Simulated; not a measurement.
**What a change does: band-structure calculation on MoTe2**

System: MoTe2 (P6₃/mmc, 6 atoms in the cell).
Method of run 1: DFT, r2SCAN, plane waves, PAW, no spin polarisation.

The structure derives from an entry of the Crystallography Open Database. The geometry comes from this level: r2scan-rvv10. Text and figures count atoms from 1; the logs count them from 0 in places.

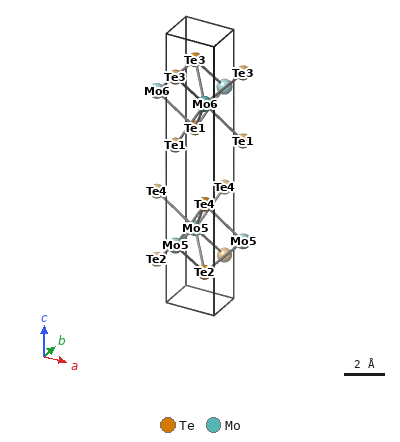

Figure 1. The input geometry (ball-and-stick view of the cell of the calculation, seen slightly off an axis; neighbours outside the cell are drawn fainter; atoms are numbered from 1 in the order of the input). Near neighbours in the crystal (not all of them lie inside the picture): Te has 3 Mo at 2.72 Å; Mo has 6 Te at 2.72 Å.

**Input file, run 1**
```yaml
crystal:
  lattice:
    - [3.5421276632, 0.0, 0.0]
    - [-1.7710638316, 3.0675725397, 0.0]
    - [0.0, 0.0, 14.1766427112]
  atoms:
    - { symbol: Te, position: [0.3333333333, 0.6666666667, 0.6234149307] }
    - { symbol: Te, position: [0.6666666667, 0.3333333333, 0.1234149307] }
    - { symbol: Te, position: [0.3333333333, 0.6666666667, 0.8765850693] }
    - { symbol: Te, position: [0.6666666667, 0.3333333333, 0.3765850693] }
    - { symbol: Mo, position: [0.3333333333, 0.6666666667, 0.25] }
    - { symbol: Mo, position: [0.6666666667, 0.3333333333, 0.75] }
kpoints:
  mp_grid: { grid: [12, 12, 2] }
  band_path:
    path:
      - [0.0, 0.0, 0.0]
      - [0.5, 0.0, 0.0]
      - [0.3333333333, 0.3333333333, 0.0]
      - [0.0, 0.0, 0.5]
      - [0.5, 0.0, 0.5]
      - [0.3333333333, 0.3333333333, 0.5]
      - [0.195312, 0.197917, 0.0]
    npoints: 1
hamiltonian:
  xc: r2scan
scf:
  occupations: { method: fixed }
  n_extra_bands: 5
output:
  forces: true
  stress: true
  eigenvalues: true
```

Command:
```bash
dft run input.yaml --threads 2 --pin off --max-ram 3686MiB --backend cpu --events-out ev --progress --plain --runs-dir out
```

Hardware: 2 threads of Intel Xeon @ 2.50GHz (Skylake/Cascade Lake), 189 GiB of memory available, shared host.

**Output, shortened to warnings, some set-up lines, iterations and results (run 1)**
```
Basis set: ecut = 500 eV, 3939 PW (Γ), exchange–correlation on 108×108×432 points (64 copies of the dense FFT grid, shifted against one another)
Symmetry: 24 space group operations
k-points: 38 of 288
Initial density: superposition of atomic densities (neutral atoms: chi_scale 0, normalization atom), corrected by the library's trained network
[...]
SCF iter   1: F=—  HF=-37916.211606 eV  |F-HF|=—  |Δ(HF+E_count)|=         —  Δρ=8.30e-3  dr2=1.97e-1  dr2_τ=3.91e-2  ethr=1.77e-3  ⟨swp⟩=5.1  Hψ=6309  notcnv=0  defer=75
SCF iter   2: F=—  HF=-37916.268054 eV  |F-HF|=—  |Δ(HF+E_count)|=   5.64e-2  Δρ=4.07e-3  dr2=2.27e-2  dr2_τ=9.33e-3  ethr=2.14e-4  ⟨swp⟩=2.8  Hψ=3097  notcnv=0  defer=110
SCF iter   3: F=—  HF=-37916.271422 eV  |F-HF|=—  |Δ(HF+E_count)|=   3.37e-3  Δρ=2.48e-3  dr2=4.04e-3  dr2_τ=2.48e-4  ethr=2.47e-5  ⟨swp⟩=2.2  Hψ=2437  notcnv=0  defer=113
SCF iter   4: F=—  HF=-37916.276102 eV  |F-HF|=—  |Δ(HF+E_count)|=   4.68e-3  Δρ=3.42e-4  dr2=1.34e-4  dr2_τ=7.45e-6  ethr=4.39e-6  ⟨swp⟩=2.3  Hψ=2905  notcnv=0  defer=112
SCF iter   5: F=—  HF=-37916.276194 eV  |F-HF|=—  |Δ(HF+E_count)|=   9.18e-5  Δρ=7.41e-5  dr2=1.05e-5  dr2_τ=2.27e-7  ethr=1.45e-7  ⟨swp⟩=3.0  Hψ=3821  notcnv=0  defer=112
SCF iter   6: F=—  HF=-37916.276288 eV  |F-HF|=—  |Δ(HF+E_count)|=   9.38e-5  Δρ=1.85e-5  dr2=7.87e-7  dr2_τ=1.77e-8  ethr=1.15e-8  ⟨swp⟩=2.0  Hψ=2588  notcnv=0  defer=86
SCF iter   7: F=-37916.276289 eV  HF=-37916.276289 eV  |F-HF|=2.02e-8  |Δ(HF+E_count)|=   7.41e-7  Δρ=4.52e-6  dr2=3.55e-8  dr2_τ=1.77e-9  ethr=1.09e-10  ⟨swp⟩=11.2  Hψ=9586  …
SCF 1 converged in 7 iterations: F = -37916.276289 eV  dr2 = 3.55e-8
NSCF: frozen V_eff on 7 k-points
SCF converged after 7 iterations
Free energy (F): -37916.276289 eV
Harris-Foulkes:  -37916.276289 eV  (|F-HF|=2.02e-8)
Internal energy: -37916.276289 eV  (E = F + TS)
E sigma→0 (E₀):  -37916.276289 eV
Fermi energy:    11.885900 eV
--- Per-component energies (eV) ---
  E_band       = -1262.290302
  E_kinetic    = 1605.501257
  E_local      = -7738.492646  (includes V_loc(G=0)·N_el)
  E_nonlocal   = -953.587747
  E_hartree    = 4290.562682
  E_xc         = -818.720525
  E_vxc        = -960.081508  (∫ρ·V_xc dr)
  E_paw        = -25182.348687  (= ΣΔE_a)
  E_vpaw       = -1857.749033  (= ΣTr[D̂ρ^β])
  E_aug_tail   = -0.000156  (compensation charges beyond the density's cutoff)
  E_vtau       = 60.986851  (kinetic-family band-sum trace: ∫τ·v_τ [+ j·A + Jᵃ·Aᵃ] dr)
  E_ewald      = -9119.887482
  E_core_change = 0.697015  (= ΣΔE_core)
  E_smearing   = -0.000000  (= −TS)
  E_closure    = -0.000000  (closes the sum)
  Σ components = -37916.276289   (vs F -37916.276289, Δ=0.00e0)
--- Forces (eV/Å), atoms counted from 1 ---
  atom   1  Te     0.00000000     0.00000000     0.03365359
  atom   2  Te     0.00000000    -0.00000000     0.03365359
  atom   3  Te     0.00000000     0.00000000    -0.03365359
  atom   4  Te    -0.00000000    -0.00000000    -0.03365359
  atom   5  Mo     0.00000000     0.00000000     0.00000000
  atom   6  Mo     0.00000000    -0.00000000     0.00000000
  max |Σ_I F_I| component: 9.25e-18 eV/Å
--- Stress (GPa, compression-positive) ---
        1.201241      -0.000000       0.000000
        0.000000       1.201241       0.000000
        0.000000       0.000000       1.093425
  P = ⅓ Tr σ = 1.1653 GPa (11.653 kbar)
```

Run 2 used a changed input.

**The two runs side by side**

```csv
quantity,run 1,run 2
outcome,converged,converged
free energy per atom (eV),−6319.3794,−6305.5729
gap on the mesh (eV),0.93,0.82
pressure (GPa),1.17,1.91
largest force (eV/Å),0.034,0.198
SCF iterations,7,7
irreducible k-points,38,38
plane waves at Γ,3939,2981
wall time (shared host),43 s,24 s
```

What was changed in the input?

The change (lines with − go, lines with + come):
```diff
-  xc: r2scan
+  xc: pbe
```

The total energies belong to different methods, so their difference says nothing on which is more stable or more accurate. The gap on the mesh goes from 0.93 to 0.82 eV. The pressure goes from 1.17 to 1.91 GPa. The largest force goes from 0.034 to 0.198 eV/Å. The functional changes from r2SCAN to PBE. The number of SCF iterations is the same. The default cutoff goes from 500 to 420 eV with the change. The plane waves at Γ go from 3939 to 2981. On the same kind of shared host run 2 took about 0.56 times as long.

**Output, shortened to warnings, some set-up lines, iterations and results (run 2)**
```
Basis set: ecut = 420 eV, 2981 PW (Γ), exchange–correlation on 48×48×192 points (8 copies of the dense FFT grid, shifted against one another)
Symmetry: 24 space group operations
k-points: 38 of 288
Initial density: superposition of atomic densities (neutral atoms: chi_scale 0, normalization atom), corrected by the library's trained network
[...]
SCF iter   1: F=—  HF=-37833.424835 eV  |F-HF|=—  |Δ(HF+E_count)|=         —  Δρ=4.13e-3  dr2=7.67e-3  ethr=1.77e-3  ⟨swp⟩=5.1  Hψ=6257  notcnv=0  defer=78
SCF iter   2: F=—  HF=-37833.433168 eV  |F-HF|=—  |Δ(HF+E_count)|=   8.33e-3  Δρ=2.43e-3  dr2=2.80e-3  ethr=8.34e-6  ⟨swp⟩=2.4  Hψ=3152  notcnv=0  defer=114
SCF iter   3: F=—  HF=-37833.437497 eV  |F-HF|=—  |Δ(HF+E_count)|=   4.33e-3  Δρ=2.29e-4  dr2=1.73e-4  ethr=3.04e-6  ⟨swp⟩=2.0  Hψ=2663  notcnv=0  defer=112
SCF iter   4: F=—  HF=-37833.437525 eV  |F-HF|=—  |Δ(HF+E_count)|=   2.78e-5  Δρ=1.34e-4  dr2=4.13e-5  ethr=1.88e-7  ⟨swp⟩=2.0  Hψ=2422  notcnv=0  defer=98
SCF iter   5: F=—  HF=-37833.437543 eV  |F-HF|=—  |Δ(HF+E_count)|=   1.86e-5  Δρ=5.59e-5  dr2=6.00e-6  ethr=4.49e-8  ⟨swp⟩=2.0  Hψ=2415  notcnv=0  defer=59
SCF iter   6: F=—  HF=-37833.437555 eV  |F-HF|=—  |Δ(HF+E_count)|=   1.13e-5  Δρ=2.06e-5  dr2=8.80e-7  ethr=6.52e-9  ⟨swp⟩=2.0  Hψ=2557  notcnv=0  defer=64
SCF iter   7: F=-37833.437556 eV  HF=-37833.437556 eV  |F-HF|=5.34e-8  |Δ(HF+E_count)|=   1.66e-6  Δρ=6.29e-6  dr2=9.09e-8  ethr=1.09e-10  ⟨swp⟩=9.5  Hψ=9494  notcnv=0
SCF 1 converged in 7 iterations: F = -37833.437556 eV  dr2 = 9.09e-8
NSCF: frozen V_eff on 7 k-points
SCF converged after 7 iterations
Free energy (F): -37833.437556 eV
Harris-Foulkes:  -37833.437556 eV  (|F-HF|=5.34e-8)
Internal energy: -37833.437556 eV  (E = F + TS)
E sigma→0 (E₀):  -37833.437556 eV
Fermi energy:    11.982609 eV
--- Per-component energies (eV) ---
  E_band       = -1186.611899
  E_kinetic    = 1608.314463
  E_local      = -7744.315959  (includes V_loc(G=0)·N_el)
  E_nonlocal   = -952.651336
  E_hartree    = 4294.442705
  E_xc         = -865.411463
  E_vxc        = -876.443115  (∫ρ·V_xc dr)
  E_paw        = -25053.927906  (= ΣΔE_a)
  E_vpaw       = -1810.402614  (= ΣTr[D̂ρ^β])
  E_aug_tail   = -0.000580  (compensation charges beyond the density's cutoff)
  E_ewald      = -9119.887482
  E_smearing   = -0.000000  (= −TS)
  E_closure    = 0.000000  (closes the sum)
  Σ components = -37833.437556   (vs F -37833.437556, Δ=0.00e0)
--- Forces (eV/Å), atoms counted from 1 ---
  atom   1  Te     0.00000000     0.00000000    -0.19846505
  atom   2  Te     0.00000000    -0.00000000    -0.19846505
  atom   3  Te     0.00000000     0.00000000     0.19846505
  atom   4  Te     0.00000000    -0.00000000     0.19846505
  atom   5  Mo    -0.00000000     0.00000000     0.00000000
  atom   6  Mo     0.00000000    -0.00000000     0.00000000
  max |Σ_I F_I| component: 3.08e-33 eV/Å
--- Stress (GPa, compression-positive) ---
        1.499969       0.000000       0.000000
        0.000000       1.499969       0.000000
        0.000000       0.000000       2.738765
  P = ⅓ Tr σ = 1.9129 GPa (19.129 kbar)
```
